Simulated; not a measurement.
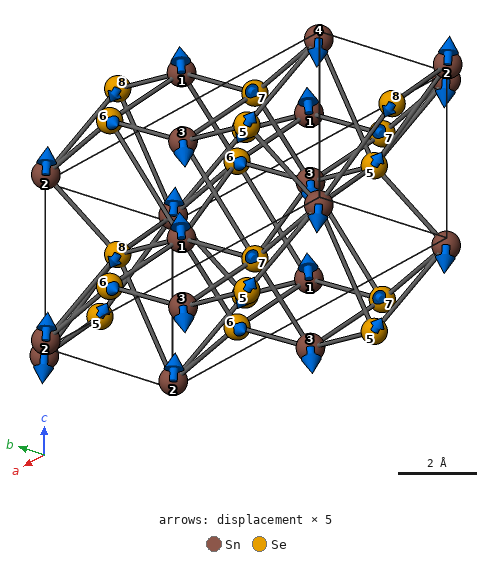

A relaxation of a crystal of SnSe (built on the database structure type). The starting structure is drawn; blue arrows show the displacements (the part carried along by the change of the cell is left out), 5 times their true length.

Style: ball-and-stick. Shown: the cell of the calculation, from a free direction.

These are results of DFT, PBEsol, plane waves, PAW, not measurements.

Input
```yaml
crystal:
  lattice:
    - [11.6644585, 0.0, 0.0]
    - [0.0, 4.12625095, 0.0]
    - [0.0, 0.0, 4.70090745]
  atoms:
    - { symbol: Sn, position: [0.61878685, 0.75, 0.3765543] }
    - { symbol: Sn, position: [0.88121315, 0.25, 0.8765543] }
    - { symbol: Sn, position: [0.38121315, 0.25, 0.6234457] }
    - { symbol: Sn, position: [0.11878685, 0.75, 0.1234457] }
    - { symbol: Se, position: [0.14855303, 0.25, 0.5091818] }
    - { symbol: Se, position: [0.64855303, 0.25, 0.9908182] }
    - { symbol: Se, position: [0.35144697, 0.75, 0.0091818] }
    - { symbol: Se, position: [0.85144697, 0.75, 0.4908182] }
kpoints:
  mp_grid: { grid: [2, 6, 4] }
hamiltonian:
  xc: pbesol
scf:
  occupations: { method: fermi_dirac, width: 0.03 }
relax:
  f_tol: 0.01
  cell: {}
  max_steps: 120
output:
  write_density: true
  write_potential: true
  elf: true
  volumetric_format: npy
```

Command:
```bash
dft run input.yaml --threads 4 --pin off --max-ram 4608MiB --backend cpu --events-out ev --progress --plain --runs-dir out
```

**Describe the change and its energy.**

The largest moves relative to the cell, 0.16 Å, are those of Sn1, Sn2, Sn3 and Sn4. Sn3 goes roughly along −c. By element the largest moves are Sn 0.16 Å, Se 0.09 Å. The volume changes by −8.3 %, with a 11.664 → 11.510 Å (−1.3 %), b 4.126 → 4.173 Å (+1.1 %), c 4.701 → 4.318 Å (−8.2 %). Among the contacts that change: Sn1–Se6 3.566 → 3.220 Å, Sn1–Se7 3.565 → 3.467 Å, Sn1–Se6 (another image) 2.769 → 2.820 Å, Sn1–Se8 2.767 → 2.742 Å. Among the angles between lasting bonds that change: Sn1–Se6–Sn2 104.5° → 99.2°. The space group stays Pnma (No. 62). Over 6 accepted moves (7 points after the start) the energy falls by 22.0 meV per atom. Largest force component: 0.099 eV/Å at the start, 0.0063 eV/Å at the end. The pressure goes from −1.59 to 0.02 GPa. The SCF was repeated once at an unchanged geometry on a basis and grid sized afresh for the cell, which shifted the energy by 0.3 meV per atom at most.

Limits of the set-up: without a dispersion correction the spacing of layers or molecules that only dispersion holds together is unreliable.

Run time: the PBEsol relaxation behind this (8 atoms in its input) took 48 s (wall time) on 4 threads of Arm Neoverse V2, with a peak memory of 0.86 GiB. The host was shared, so the time is rough. The program was a development build.
